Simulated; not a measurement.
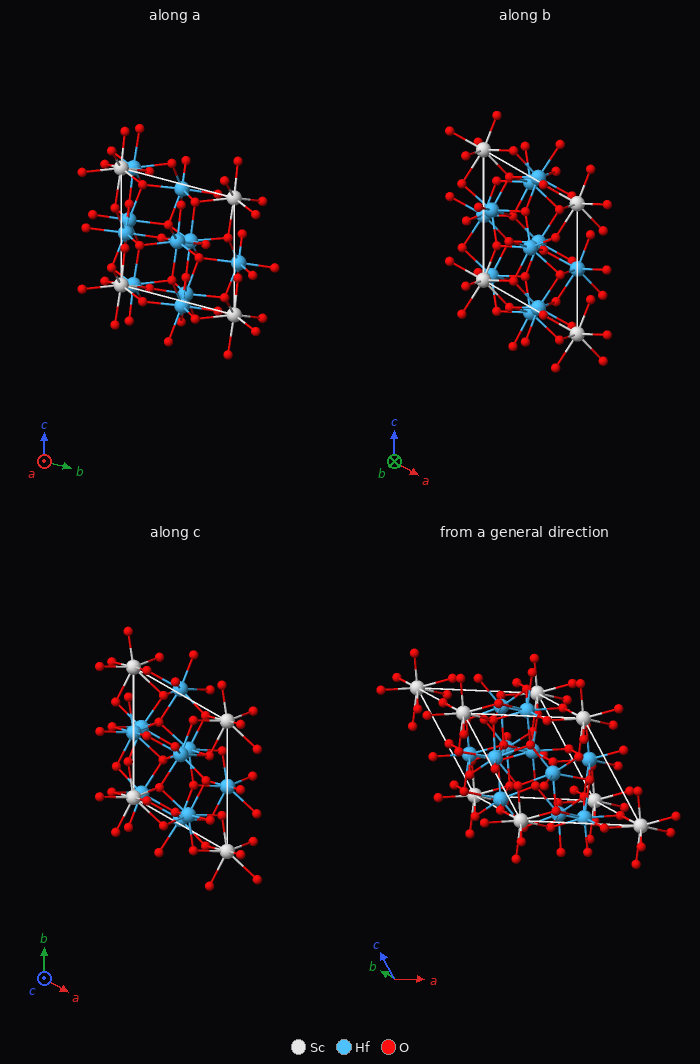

View along the a axis, along the b axis, along the c axis and from a general direction, drawn as a ball-and-stick model. The parallelepiped is the simulation cell. Some atoms of the next cells are drawn as well.

The lattice constants are a = 6.783 Å, b = 7.335 Å, c = 7.335 Å, α = 90.57°, β = 116.24°, γ = 116.24°.

The composition is Hf7ScO16.

> To which atoms is each Hf bonded?

Seven O at about 2.1 to 2.3 Å. Not all metal-metal contacts are counted.

> Give the coordination environment of Sc.

Seven O at about 2.1 to 2.3 Å. Not all metal-metal contacts are counted.

> Describe the bonded network.

The bonds build a three-dimensional framework.

The starting point was a structure listed in the Materials Project, repeated into a supercell with a point defect put in. The atoms were relaxed in a fixed cell with the program, DFT PBE, scalar-relativistic, plane waves, PAW.

The PBE relaxation behind this (24 atoms in its input) took 2.1 min on 8 threads of Arm Neoverse V1, with a peak memory of 2 GiB. The host was shared, and the program was a development build.
